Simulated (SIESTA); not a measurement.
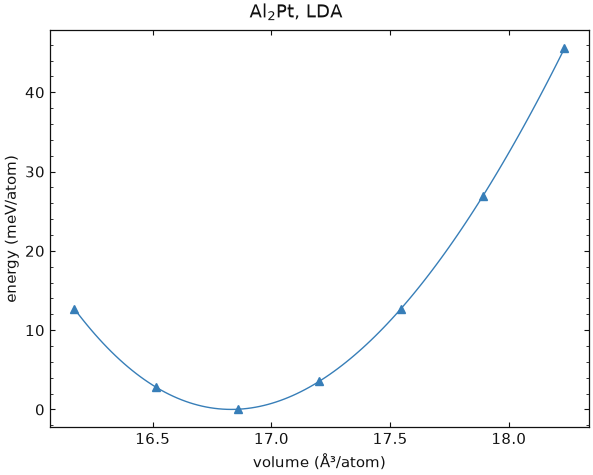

The picture above shows the energy against volume for Al₂Pt, space group Fm-3m (No. 225).

Cell as given: a = 4.179 Å, b = 4.179 Å, c = 4.179 Å, α = 60.00°, β = 60.00°, γ = 60.00°; 3 atoms.

How it was computed, with SIESTA 5.4.2: DFT in numerical atomic orbitals with pseudopotentials, no spin polarisation; energies at scaled volumes of the given cell, shape and fractions fixed, counted from the fit's minimum, third-order Birch-Murnaghan fit. Level: LDA.

k mesh 8×8×8; occupations Fermi–Dirac; smearing width 0.05 eV; potentials PseudoDojo 0.4 standard, converted to PSML, two zetas on semicore shells; program settings basis DZP, mesh cutoff 800 Ry.

This calculation gives: equilibrium volume 16.83 Å³/atom and bulk modulus 145 GPa.

Now Al is replaced by In on all its sites, which gives In₂Pt in the same structure. The second calculation uses k mesh 7×7×7. Predict the effect.

The equilibrium volume rises from 16.83 to 21.16 Å³/atom (+26 %) and the bulk modulus falls from 145 to 118 GPa (−19 %).

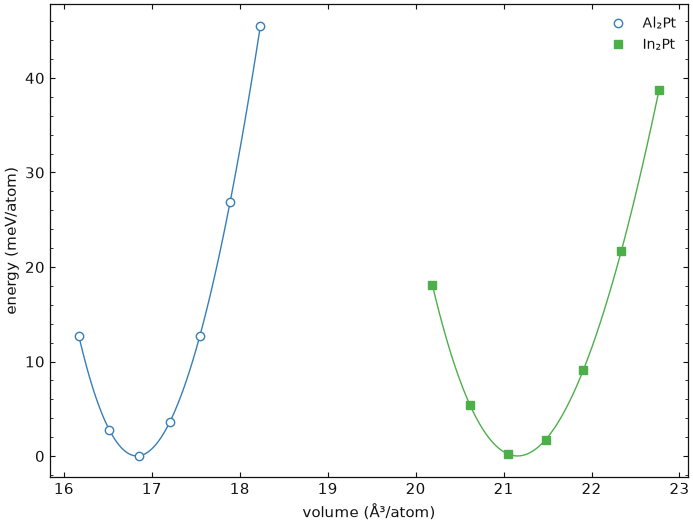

The two results together.

For both, limits of the calculation: mulliken charges of long orbitals; short basis over semicore shells; spin-orbit coupling left out, heavy elements.

V0 and the bulk modulus come from third-order Birch–Murnaghan fits.

Run times: of two timed runs behind this (LDA equation of state; inputs of 3 atoms), the shorter took 12 min of wall time and the longer 16 min, on one thread of Arm Neoverse V2 or Intel Xeon 6975P-C (Granite Rapids). The hosts were shared with other jobs.
